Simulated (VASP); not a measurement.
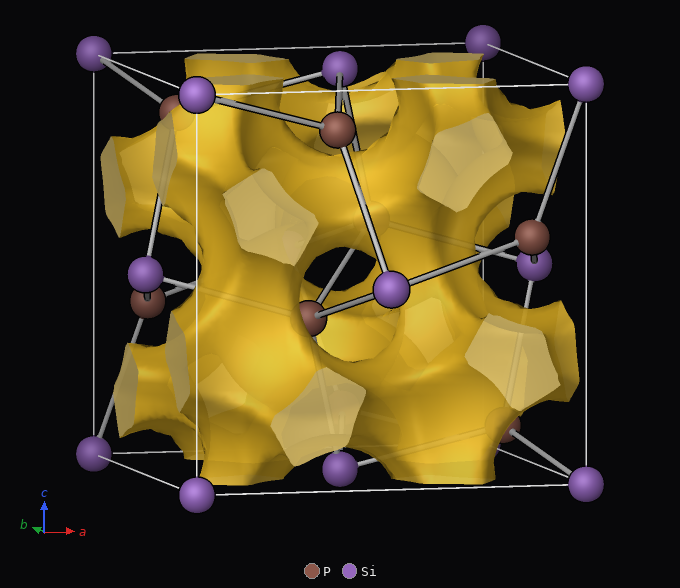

The yellow surface encloses the points that the centre of a probe sphere of radius 0.30 Å can occupy in SiP$_{2}$ in space group Pa-3, computed on a grid of about 0.16 Å (1×1×1 cells shown, view slightly off an axis; pale faces close the region where the box cuts it).

Hard-sphere model; covalent radii (Cordero): P 1.07 Å, Si 1.11 Å.

Source of the atomic positions: an entry of the Crystallography Open Database, as set up for an electronic-structure calculation.

```yaml
crystal:
  lattice:
    - [5.68100, 0.00000, 0.00000]
    - [0.00000, 5.68100, 0.00000]
    - [0.00000, 0.00000, 5.68100]
  atoms:
    - { symbol: P, position: [0.39047, 0.10953, 0.89047] }
    - { symbol: P, position: [0.10953, 0.89047, 0.39047] }
    - { symbol: P, position: [0.89047, 0.39047, 0.10953] }
    - { symbol: P, position: [0.60953, 0.60953, 0.60953] }
    - { symbol: P, position: [0.60953, 0.89047, 0.10953] }
    - { symbol: P, position: [0.89047, 0.10953, 0.60953] }
    - { symbol: P, position: [0.10953, 0.60953, 0.89047] }
    - { symbol: P, position: [0.39047, 0.39047, 0.39047] }
    - { symbol: Si, position: [0.00000, 0.50000, 0.50000] }
    - { symbol: Si, position: [0.50000, 0.50000, 0.00000] }
    - { symbol: Si, position: [0.50000, 0.00000, 0.50000] }
    - { symbol: Si, position: [0.00000, 0.00000, 0.00000] }
```

Q: Do these regions connect?

A: Where they connect, they form a three-dimensional network.

Q: What share of the cell can the probe's centre reach?

A: About 33 % of the volume (61 Å³ of 183.3 Å³).

Q: Give the largest included and the largest free sphere.

A: The largest sphere that fits anywhere has a diameter of 1.76 Å; the largest that can travel through the crystal, about 1.4 Å.

Q: How does the connectivity change as the probe shrinks?

A: Below a radius of about 0.72 Å the space forms a three-dimensional network. These are grid estimates, good to about 0.05 Å.

Cost: the PBE single point behind this (12 atoms in its input) took 44 s (wall time) on one MPI rank of Intel Xeon 6975P-C (Granite Rapids). Launch command: `mpirun -np 1 vasp_std > vasp.out`. The host was shared with other jobs, which can slow a run.
